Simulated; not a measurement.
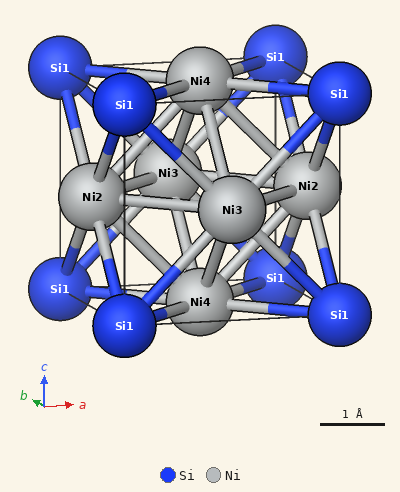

Fig. 1: The structure (ball-and-stick view of the cell of the calculation, seen slightly off an axis; atoms are numbered from 1 in the order of the input). An atom can appear more than once, as a periodic image. Near neighbours in the periodic cell (some may lie outside the picture): Si has 12 Ni at 2.50 Å; Ni has 8 Ni at 2.50 Å and 4 Si at 2.50 Å.

**Mending a single-point calculation on Ni₃Si**

System: Ni₃Si (Pm-3m, 4 atoms in the cell).
Method of run A: DFT, PBE, plane waves, PAW.

The structure comes from a database or a generator, so it may or may not be a known phase. Text and figures count atoms from 1; the logs count them from 0 in places.

## The input, run A
```yaml
crystal:
  lattice:
    - [3.5410275173, 0.0, 0.0]
    - [0.0, 3.5410275173, 0.0]
    - [0.0, 0.0, 3.5410275173]
  atoms:
    - { symbol: Si, position: [0.0, 0.0, 0.0] }
    - { symbol: Ni, position: [0.0, 0.5, 0.5] }
    - { symbol: Ni, position: [0.5, 0.0, 0.5] }
    - { symbol: Ni, position: [0.5, 0.5, 0.0] }
basis:
  ecutwfc: 420
kpoints:
  mp_grids: { grid: [14, 14, 14] }
hamiltonian:
  xc: pbe
scf:
  occupations: { method: gaussian, width: 0.1 }
  max_iter: 100
output:
  forces: true
  eigenvalues: true
  stress: true
```

Launched with:
```bash
dft run input.yaml --threads 1 --pin off --max-ram 2560MiB --backend cpu --events-out ev --progress --plain --runs-dir out
```

Hardware: 1 thread of Intel Xeon @ 2.50GHz (Skylake/Cascade Lake), 189 GiB of memory available, shared host.

## Output (run A)
```
Error: YAML parse error: error: line 14 column 3: unknown field `mp_grids`, expected one of mp_grid, list, band_path, initial_grid, further_shifts
  --> <input>:14:3
   |
12 |   ecutwfc: 420
13 | kpoints:
14 |   mp_grids: { grid: [14, 14, 14] }
   |   ^ unknown field `mp_grids`, expected one of mp_grid, list, band_path, initial_grid, further_shifts
15 | hamiltonian:
16 |   xc: pbe
   |
```

**What should be changed in this input?**

A setting was made wrong on purpose: a misspelt key (`kpoints.mp_grid`). The program refused the input: “YAML parse error: error: line 14 column 3: unknown field `mp_grids`, expected one of mp_grid, list, band_path, initial_grid, further_shifts --> <input>:14:3 | 12 | ecutwfc: 420 13 | kpoints: 14 | mp_grids: { grid: [14, 14, 14] } | ^ unknown field `mp_grids`, expected one of mp_grid, list, band_path, initial_grid, …”

A run of the same system that converges differs from this input as follows (lines with − go, lines with + come):
```diff
-  mp_grids: { grid: [14, 14, 14] }
+  mp_grid: { grid: [14, 14, 14] }
-  max_iter: 100
```

## Output, shortened to warnings, some set-up lines, iterations and results (run B)
```
Basis set: ecut = 420 eV, 895 PW (Γ), exchange–correlation on 48×48×48 points (8 copies of the dense FFT grid, shifted against one another)
Symmetry: 48 space group operations
k-points: 120 of 2744
Initial density: superposition of atomic densities (neutral atoms: chi_scale 0, normalization atom), corrected by the library's trained network
[...]
SCF iter   1: F=—  HF=-18156.781937 eV  |F-HF|=—  |Δ(HF+E_count)|=         —  Δρ=3.35e-3  dr2=5.31e-3  ethr=1.77e-3  ⟨swp⟩=5.2  Hψ=14936  notcnv=0
SCF iter   2: F=—  HF=-18156.781937 eV  |F-HF|=—  |Δ(HF+E_count)|=   2.57e-7  Δρ=1.83e-3  dr2=1.86e-3  ethr=9.16e-6  ⟨swp⟩=2.0  Hψ=8085  notcnv=0
SCF iter   3: F=—  HF=-18156.781598 eV  |F-HF|=—  |Δ(HF+E_count)|=   3.39e-4  Δρ=9.01e-4  dr2=3.80e-4  ethr=3.21e-6  ⟨swp⟩=2.4  Hψ=5625  notcnv=0
SCF iter   4: F=—  HF=-18156.781525 eV  |F-HF|=—  |Δ(HF+E_count)|=   7.32e-5  Δρ=2.81e-4  dr2=5.05e-5  ethr=6.55e-7  ⟨swp⟩=2.0  Hψ=5531  notcnv=0
SCF iter   5: F=—  HF=-18156.781417 eV  |F-HF|=—  |Δ(HF+E_count)|=   1.08e-4  Δρ=7.40e-5  dr2=1.87e-6  ethr=8.71e-8  ⟨swp⟩=2.0  Hψ=5306  notcnv=0
SCF iter   6: F=—  HF=-18156.781417 eV  |F-HF|=—  |Δ(HF+E_count)|=   1.20e-7  Δρ=1.44e-5  dr2=1.02e-7  ethr=3.23e-9  ⟨swp⟩=2.1  Hψ=5805  notcnv=0
SCF iter   7: F=-18156.781417 eV  HF=-18156.781417 eV  |F-HF|=6.01e-8  |Δ(HF+E_count)|=   1.00e-8  Δρ=1.24e-5  dr2=5.88e-8  ethr=1.72e-10  ⟨swp⟩=6.9  Hψ=17537  notcnv=0
SCF 1 converged in 7 iterations: F = -18156.781417 eV  dr2 = 5.88e-8
SCF converged after 7 iterations
Free energy (F): -18156.781417 eV
Harris-Foulkes:  -18156.781417 eV  (|F-HF|=6.01e-8)
Internal energy: -18156.770941 eV  (E = F + TS)
E sigma→0 (E₀):  -18156.776179 eV
Entropy (-TS):   -0.010476 eV (-2.619 meV/atom)
Fermi energy:    16.877177 eV
--- Per-component energies (eV) ---
  E_band       = -876.863141
  E_kinetic    = 893.273684
  E_local      = -11763.567705  (includes V_loc(G=0)·N_el)
  E_nonlocal   = 1932.731529
  E_hartree    = 5011.374545
  E_xc         = -311.912750
  E_vxc        = -378.049663  (∫ρ·V_xc dr)
  E_paw        = -5404.767229  (= ΣΔE_a)
  E_vpaw       = -1584.033505  (= ΣTr[D̂ρ^β])
  E_aug_tail   = 0.001298  (compensation charges beyond the density's cutoff)
  E_ewald      = -8513.904312
  E_smearing   = -0.010476  (= −TS)
  E_closure    = 0.000000  (closes the sum)
  Σ components = -18156.781417   (vs F -18156.781417, Δ=0.00e0)
--- Forces (eV/Å), atoms counted from 1 ---
  atom   1  Si    -0.00000000    -0.00000000    -0.00000000
  atom   2  Ni     0.00000000     0.00000000     0.00000000
  atom   3  Ni     0.00000000    -0.00000000    -0.00000000
  atom   4  Ni     0.00000000     0.00000000    -0.00000000
  max |Σ_I F_I| component: 2.75e-28 eV/Å
--- Stress (GPa, compression-positive) ---
       -5.886208       0.000000       0.000000
        0.000000      -5.886208       0.000000
        0.000000       0.000000      -5.886208
  P = ⅓ Tr σ = -5.8862 GPa (-58.862 kbar)
```

## The two runs side by side

| quantity | run A | run B |
| --- | --- | --- |
| outcome | refused | converged |
| free energy per atom (eV) | – | −4539.1954 |
| gap on the mesh (eV) | – | 0.00 |
| pressure (GPa) | – | −5.89 |
| volume per atom (Å³) | – | 11.10 |
| largest force (eV/Å) | – | 0.000 |
| SCF iterations | – | 7 |
| irreducible k-points | – | 120 |
| plane waves at Γ | – | 895 |

Notes on run B: The run has no spin polarisation, so a magnetic state may lie lower. The cell is under a tension of 5.9 GPa at this level, so it is not at its volume of zero pressure.
